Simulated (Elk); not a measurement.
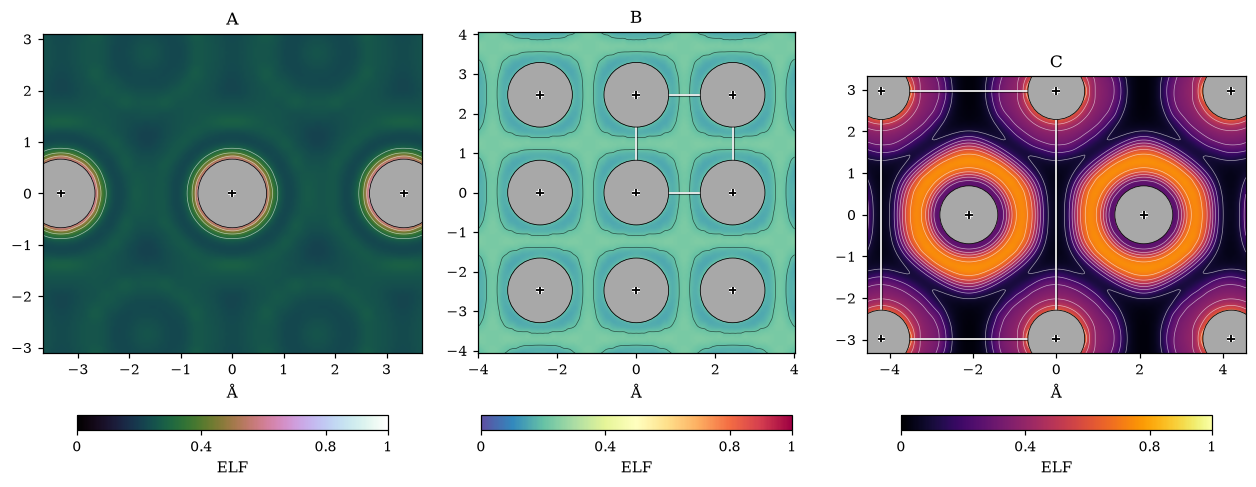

The ELF of 3 systems, each on a plane through atoms (crosses mark nuclei in the plane; grey discs cover the cores).

Method: Elk 11.2.3 (patched build), Kohn-Sham DFT of a periodic cell, PBEsol, APW+lo converged.

System 1: TlI, the (101) plane of the conventional cell. Space group Pm-3m.

```yaml
crystal:
  lattice:
    - [4.19800, 0.00000, 0.00000]
    - [0.00000, 4.19800, 0.00000]
    - [0.00000, 0.00000, 4.19800]
  atoms:
    - { symbol: Tl, position: [0.00000, 0.00000, 0.00000] }
    - { symbol: I, position: [0.50000, 0.50000, 0.50000] }
```

System 2: Cu, the (010) plane of the conventional cell. Space group Cmcm; a cell that goes back to a database of computed crystals (as listed there, or changed since), not necessarily the ambient phase.

```
Cu
1.0
     2.43693    0.00000    0.00000
     0.00000    7.95276    0.00000
     0.00000    0.00000    2.47550
Cu
4
Cartesian
  0.0000 1.0646 1.8566
  1.2185 5.0410 1.8566
  0.0000 6.8881 0.6189
  1.2185 2.9117 0.6189
```

System 3: In, the (010) plane of the conventional cell. Space group P6₃/mmc; a cell that goes back to a database of computed crystals (as listed there, or changed since), not necessarily the ambient phase.

```
In
1.0
     3.33548    0.00000    0.00000
    -1.66774    2.88861    0.00000
     0.00000    0.00000    5.50914
In
2
Direct
  0.66667 0.33333 0.75000
  0.33333 0.66667 0.25000
```

**Match each panel to its system.**

Panel A is system 3, In: the plane holds In. In–In (3.34 Å): the ELF is about 0.25 at the midpoint (no localised pair shows between them). Panel B is system 2, Cu: the plane holds Cu. Cu–Cu (2.44 Å): the ELF is about 0.20 at the midpoint; no shared electron pair shows on this line. Panel C is system 1, TlI: the plane holds Tl and I. Tl–I (3.64 Å): the ELF peaks at about 0.75 in the valence shell of I, 1.3 Å from its nucleus, and drops to about 0.10 between the two atoms.

Run times: 3 timed runs behind this (PBEsol single point; inputs of 2 atoms) took 44 s to 6.2 min of wall time each, on 2 to 4 threads of Arm Neoverse V1 or Intel Xeon Platinum 8259CL (Skylake/Cascade Lake). Launch command of the longest: `OMP_NUM_THREADS=2 elk`. The hosts were shared with other jobs, which can slow a run.
